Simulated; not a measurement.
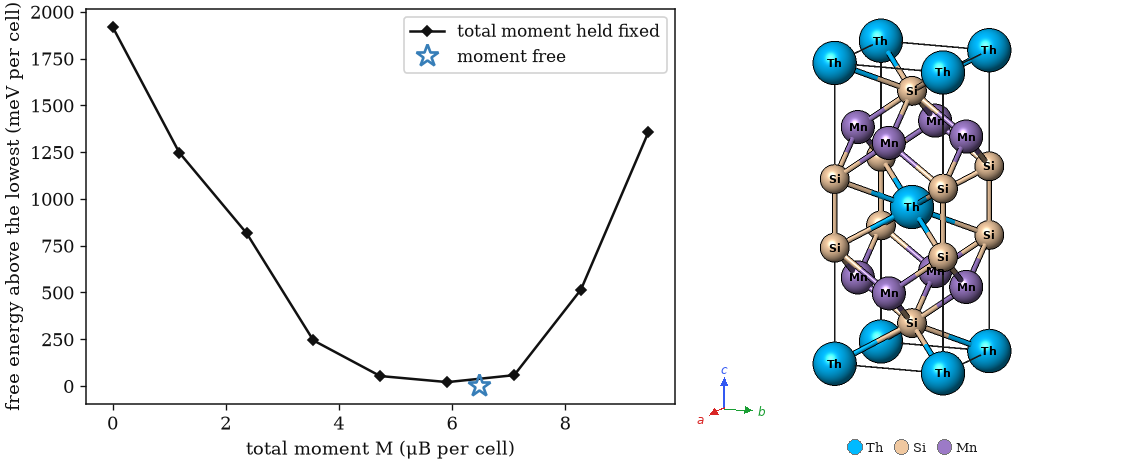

Beside the plot: the structure in its conventional cell.

Fixed-spin-moment scan.
System: ThMn2Si2 (I4/mmm, 5 atoms in the cell).
Method: DFT, r2SCAN, PAW, plane waves, scalar-relativistic; cutoff 500 eV, 5×5×7 k-mesh, Fermi–Dirac smearing of 0.05 eV, collinear spins.

Question: Which total moment is preferred in this cell?

Answer: Among the held moments the energy is lowest at M = 5.9 μB. The best free run ends at M = 6.5 μB, at or below every held value. Antiparallel orders weren't tried, and these are the states found from these starts; lower ones may exist.

Question: How far does the point at M = 0 lie above the minimum?

Answer: About 1900 meV per cell. That run is non-magnetic, so this is the energy of forming the moments, not the difference to an antiparallel order, which the scan doesn't reach.

Cost: 11 timed runs behind this (inputs of 5 atoms) took 15 s to 4.3 min of wall time each (median 39 s), on 2 threads of Arm Neoverse V1. The hosts were shared with other jobs. The program was a development build.
